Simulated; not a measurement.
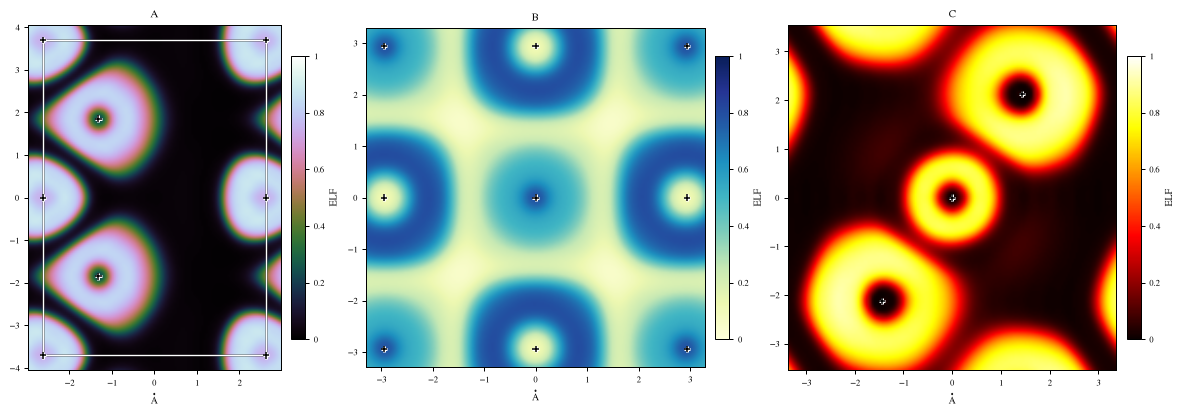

The ELF of 3 systems, each on a plane through atoms (crosses mark nuclei in the plane).

Computed with DFT, r2SCAN, PAW with the program's default frozen-core files, scalar-relativistic.

System 1: ZrS₂, the (110) plane of the conventional cell. Space group P-3m1; a cell that goes back to a database of computed crystals (as listed there, or changed since), not necessarily the ambient phase.

```
Zr S
1.0
     3.69138    0.00000    0.00000
    -1.84569    3.19683    0.00000
     0.00000    0.00000    6.04108
Zr S
1 2
Direct
  0.00000 0.00000 0.00000
  0.66667 0.33333 0.76209
  0.33333 0.66667 0.23791
```

System 2: HgSe, the (100) plane of the conventional cell. Space group Fm-3m; a cell that goes back to a database of computed crystals (as listed there, or changed since), not necessarily the ambient phase; computed pressure about −4 GPa in this cell.

System 3: CaO, the (101) plane of the conventional cell. Space group F-43m.

Match each panel to its system.

Panel A is system 3, CaO: the plane holds Ca and O. Ca–O (2.27 Å): the ELF peaks at about 0.80 in the valence shell of O, 0.6 Å from its nucleus, and drops to about 0.10 between the two atoms; a closed-shell, largely ionic contact. Panel B is system 2, HgSe: the plane holds Hg and Se. Hg–Se (2.94 Å): the ELF is about 0.25 at the midpoint. Panel C is system 1, ZrS₂: the plane holds Zr and S. Zr–S (2.57 Å): the ELF peaks at about 0.85 in the valence shell of S, 0.8 Å from its nucleus, and is about 0.40 at the midpoint.

Cost: 3 timed runs behind this (inputs of 2 to 3 atoms) needed 8.9 to 44 s of wall time each, on one thread (processor not recorded). Launch command of the longest: `dft run input.yaml --threads 1 --pin off --max-ram 4096MiB --backend cpu --events-out ev --progress --plain --runs-dir out`. The program was a development build.
